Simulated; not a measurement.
Zr15TiO32 (cell with a defect)

Input file:

```
crystal:
  lattice:
    - [-5.1158283606, -5.1158283606, 5.1158283606]
    - [5.1158283606, 5.1158283606, 5.1158283606]
    - [-5.1158283606, 5.1158283606, -5.1158283606]
  atoms:
    - { symbol: Ti, position: [0.25, 0.5, 0.25], spin: 2.0 }
    - { symbol: Zr, position: [0.4984610065, 0.5, 0.0015389935] }
    - { symbol: Zr, position: [0.25, 0.7484610065, 0.0015389935] }
    - { symbol: Zr, position: [0.75, 0.5, 0.75] }
    - { symbol: Zr, position: [0.4984610065, 0.7484610065, 0.7469220129] }
    - { symbol: Zr, position: [0.25, 0.0, 0.75] }
    - { symbol: Zr, position: [0.0015389935, 0.5, 0.4984610065] }
    - { symbol: Zr, position: [0.7469220129, 0.7484610065, 0.4984610065] }
    - { symbol: Zr, position: [0.4984610065, -0.0030779871, 0.4984610065] }
    - { symbol: Zr, position: [0.25, 0.2515389935, 0.4984610065] }
    - { symbol: Zr, position: [0.0015389935, 0.7484610065, 0.25] }
    - { symbol: Zr, position: [0.75, 0.0, 0.25] }
    - { symbol: Zr, position: [0.4984610065, 0.2515389935, 0.25] }
    - { symbol: Zr, position: [0.0015389935, 0.0030779871, 0.0015389935] }
    - { symbol: Zr, position: [0.7530779871, 0.2515389935, 0.0015389935] }
    - { symbol: Zr, position: [0.0015389935, 0.2515389935, 0.7530779871] }
    - { symbol: O, position: [0.0066440373, 0.2566440373, 0.0066440373] }
    - { symbol: O, position: [0.25, 0.2510135595, 0.7506370675] }
    - { symbol: O, position: [0.0010135595, 0.5, 0.7506370675] }
    - { symbol: O, position: [0.4989864405, 0.249623508, 0.4989864405] }
    - { symbol: O, position: [0.25, 0.5, 0.4933559627] }
    - { symbol: O, position: [-0.000376492, 0.7489864405, 0.4989864405] }
    - { symbol: O, position: [0.7506370675, 0.2510135595, 0.25] }
    - { symbol: O, position: [0.4933559627, 0.5, 0.25] }
    - { symbol: O, position: [0.25, 0.7433559627, 0.25] }
    - { symbol: O, position: [0.0010135595, 0.0006370675, 0.25] }
    - { symbol: O, position: [0.7506370675, 0.5, 0.0010135595] }
    - { symbol: O, position: [0.4989864405, 0.7489864405, -0.000376492] }
    - { symbol: O, position: [0.25, 0.0006370675, 0.0010135595] }
    - { symbol: O, position: [0.7493629325, 0.750376492, 0.7493629325] }
    - { symbol: O, position: [0.500376492, -0.0006370675, 0.7493629325] }
    - { symbol: O, position: [0.7493629325, -0.0006370675, 0.500376492] }
    - { symbol: O, position: [0.0010135595, 0.750376492, 0.0010135595] }
    - { symbol: O, position: [0.25, 0.7489864405, 0.7493629325] }
    - { symbol: O, position: [-0.000376492, 0.0006370675, 0.7506370675] }
    - { symbol: O, position: [0.4933559627, 0.7433559627, 0.4933559627] }
    - { symbol: O, position: [0.25, -0.0006370675, 0.4989864405] }
    - { symbol: O, position: [0.0010135595, 0.2510135595, 0.500376492] }
    - { symbol: O, position: [0.7493629325, 0.7489864405, 0.25] }
    - { symbol: O, position: [0.4989864405, -0.0006370675, 0.25] }
    - { symbol: O, position: [0.25, 0.2566440373, 0.25] }
    - { symbol: O, position: [0.0066440373, 0.5, 0.25] }
    - { symbol: O, position: [0.7506370675, 0.0006370675, -0.000376492] }
    - { symbol: O, position: [0.500376492, 0.2510135595, 0.0010135595] }
    - { symbol: O, position: [0.25, 0.5, 0.0066440373] }
    - { symbol: O, position: [0.7506370675, 0.249623508, 0.7506370675] }
    - { symbol: O, position: [0.4989864405, 0.5, 0.7493629325] }
    - { symbol: O, position: [0.7493629325, 0.5, 0.4989864405] }
  host:
    lattice:
      - [0.0, 2.5579141803, 2.5579141803]
      - [2.5579141803, 0.0, 2.5579141803]
      - [2.5579141803, 2.5579141803, 0.0]
    atoms:
      - { symbol: Zr, position: [0.0, 0.0, 0.0] }
      - { symbol: O, position: [0.25, 0.25, 0.25] }
      - { symbol: O, position: [0.75, 0.75, 0.75] }
basis:
  ecutwfc: 420
  xc_grid: 2
kpoints:
  mp_grid: { grid: [2, 2, 2], shift: [0.5, 0.5, 0.5] }
hamiltonian:
  xc: pbe
scf:
  occupations: { method: gaussian, width: 0.01 }
output:
  forces: true
  stress: false
  eigenvalues: true
  populations: true
  charged_corrections:
    defect_position: [0.25, 0.5, 0.25]
    epsilon: [[48.3206, 0.0, 0.0], [0.0, 48.3206, 0.0], [0.0, 0.0, 48.3206]]
  write_density: true
  write_potential: true
  elf: true
  volumetric_format: npy
magnetization:
  spin_polarized: true
relax:
  adjacent_minimum: "off"
  f_tol: 0.025
  max_steps: 45
```

Command:

```sh
dft run input.yaml --threads 4 --pin off --max-ram 6144MiB --backend cpu --events-out ev --progress --plain --runs-dir out
```

The fields are those of the relaxed geometry.

The program warned that a starting moment wasn't kept; spin-polarised, but the moments vanished.

These are results of DFT PBE, scalar-relativistic, plane waves, PAW, not measurements.

In a PAW calculation such maps are meaningful between the atoms, not at the nuclei.

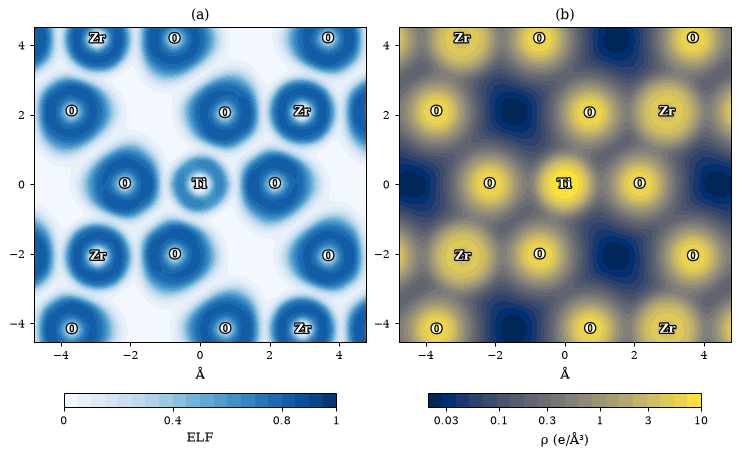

Figure 1. (a) electron localisation function; (b) valence electron density on the (11̄0) plane of the calculation cell.

Question: Read the bonding off the picture.

Answer:
- The plane passes through Ti, Zr and O nuclei.
- Ti–O (2.16 Å): the density is about 0.46 e/Å³ at the midpoint; the ELF peaks at about 0.85 in the valence shell of O, 0.6 Å from its nucleus, and is about 0.20 at the midpoint; no shared electron pair shows on this line.
- Zr–O (2.22 Å): ρ at the midpoint is about 0.52 e/Å³; the ELF peaks at about 0.85 in the valence shell of O, 0.6 Å from its nucleus, and drops to about 0.20 between the two atoms (no shared electron pair shows on this line).
- Between the atoms the lowest density in this plane is 0.02 e/Å³.
- The features right at Ti and Zr lie inside the PAW spheres, where the map follows smoothed inner orbitals and isn't to be read closely.

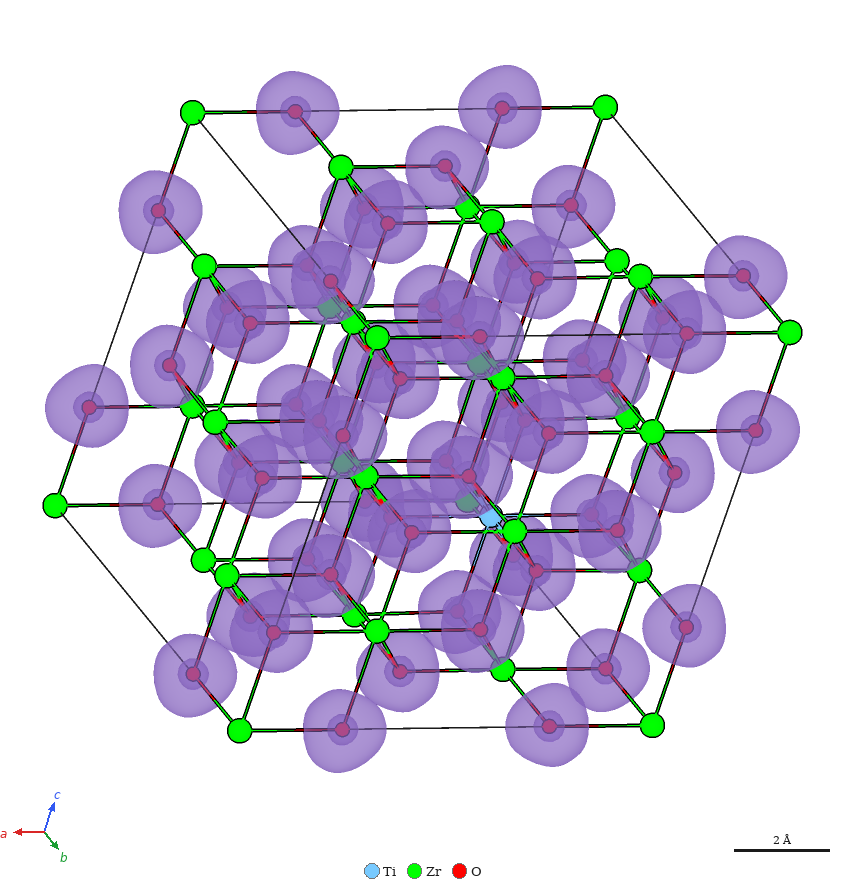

Figure 2. Isosurface of the ELF at 0.65 (purple), seen at an oblique angle. Core shells and regions of very low density are left out. Sticks mark near contacts.

Question: Identify the bonds, lone pairs and shells in this picture.

Answer: At this value the surface marks out 32 regions wrapped around O (the valence shell of each), counted in one cell of 48 atoms. Regions shared between cells count once. Along the contacts the grid gives the following. Zr–O (2.21 Å): the ELF peaks at about 0.85 in the valence shell of O, 0.6 Å from its nucleus, and drops to about 0.20 between the two atoms (no shared electron pair shows on this line).

Question: Does the calculation give a band gap?

Answer: It is gapped, with a Kohn–Sham gap of 2.1 eV on the k-point mesh (the band edges may lie off the mesh, which would make the gap smaller).

Timing: the PBE relaxation behind this (48 atoms in its input) needed 43 s of wall time on 4 threads of Arm Neoverse V1, with a peak memory of 2.3 GiB. The machine was shared, and the program was a development build.
